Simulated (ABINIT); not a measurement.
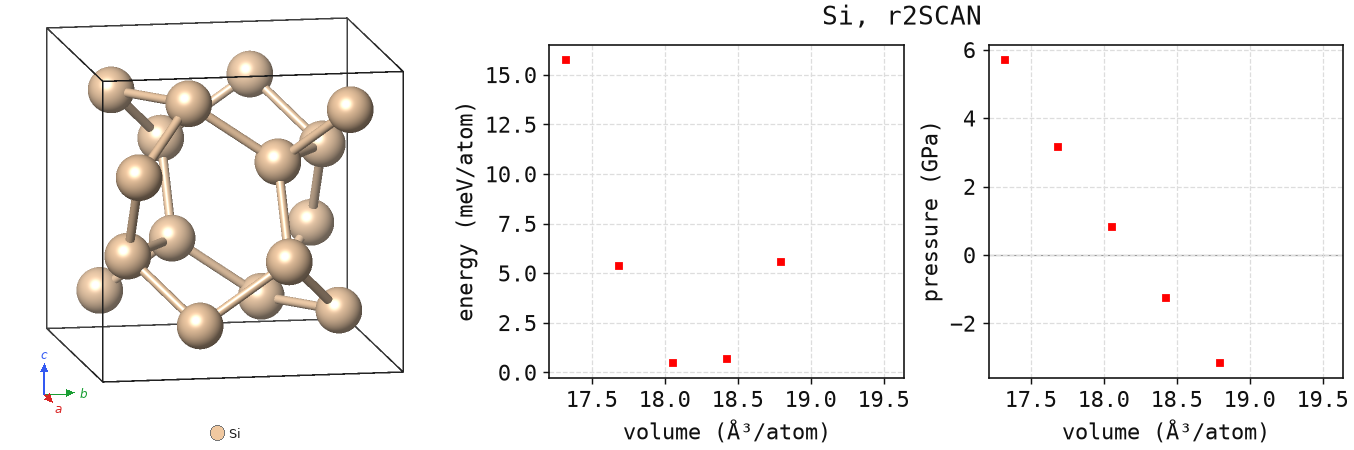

The figure shows the energy and pressure against volume for Si, space group Ia-3 (No. 206). The conventional cell is drawn beside the plot.

Cell as given: a = 5.764 Å, b = 5.764 Å, c = 5.764 Å, α = 109.47°, β = 109.47°, γ = 109.47°; 8 atoms.

How it was computed, with ABINIT 10.8.3: plane-wave DFT, no spin polarisation; energies at scaled volumes of the given cell, shape and fractions fixed, counted from the fit's minimum, third-order Birch-Murnaghan fit. Level: r2SCAN.

k mesh 3×3×3; occupations Fermi–Dirac; smearing width 0.05 eV; potentials JTH PAW PBE v2.0; wave cutoff 489.8 eV; program settings ecut fine grid 979.61 eV.

The points at volume 19.16 Å³/atom and 19.53 Å³/atom are left out of the plot. What values does the calculation give there?

```json
{"volume (Å³/atom)": "19.16", "energy (meV/atom)": "14.51", "pressure (GPa)": "-4.84"}
{"volume (Å³/atom)": "19.53", "energy (meV/atom)": "27.12", "pressure (GPa)": "-6.35"}
```

Limits of the calculation: coarse k mesh; pressures at fixed basis lie under the slope of the energies; the atomic fractions, and in a volume scan the shape, are frozen while scaling, which makes layered, chain and framework solids too stiff.

Time and hardware: the r2SCAN equation of state behind this (8 atoms in its input) took 6.7 min of wall time on 4 MPI ranks of Arm Neoverse V2. Command: `mpirun --bind-to none -np 4 abinit run.abi > log 2>&1`. The host was shared with other jobs.
